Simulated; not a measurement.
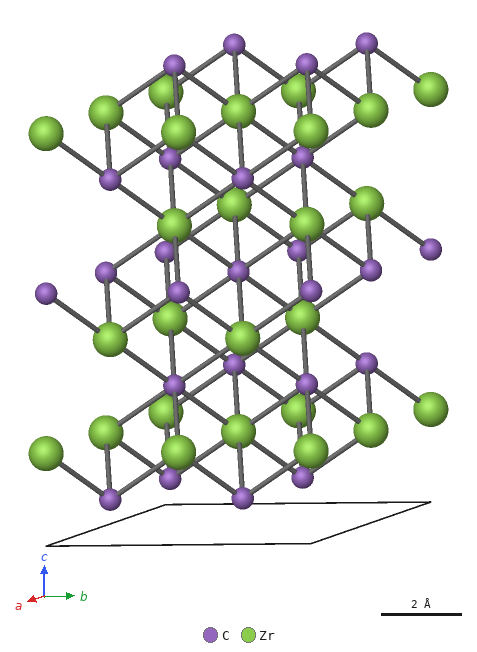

The starting point is a (1 1 1) slab of ZrC as cut from the relaxed bulk. Style: ball-and-stick. Shown: the 2 × 2 repeat of the cell, outlined in the plane, without the vacuum, slightly off an axis.

The calculation used an electronic-structure code, DFT r2SCAN, scalar-relativistic, plane waves, PAW. (plane-wave cutoff 500 eV; occupations gaussian; smearing width 0.1 eV; no spin polarisation) The k-mesh is chosen for each cell (12×12×13, 12×12×1).

The variant: The atoms of the slab are relaxed at the bulk's in-plane cell.

**What does the calculation give for the changed structure?**

The slab isn't stoichiometric; relaxing it gains 0.326 J/m². The top spacing, between the C and Zr planes, goes from 1.36 to 1.12 Å (−17.8 %), the bottom one (C to Zr) from 1.36 to 1.12 Å (−17.8 %). The work function of the top face goes from 7.02 to 7.00 eV. The cell doesn't change. The largest moves relative to the structure's centre, 0.23 Å, are those of C atoms. By element the largest moves are C 0.23 Å, Zr 0.01 Å. Near-neighbour distances before and after: C–Zr 2.356 → 2.225 to 2.380 Å.

The changed structure in the same view:

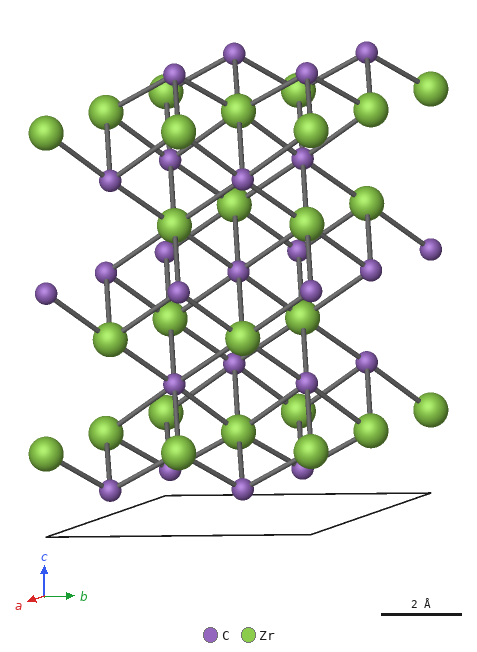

Wall time of the runs, where recorded: r2SCAN single point (2 runs, 2 to 9 atoms), 19 to 44 s each; r2SCAN relaxation (9 atoms), 4.8 min. They ran on one thread (processor not recorded). Each time covers all that its run computed. The program was a development build.
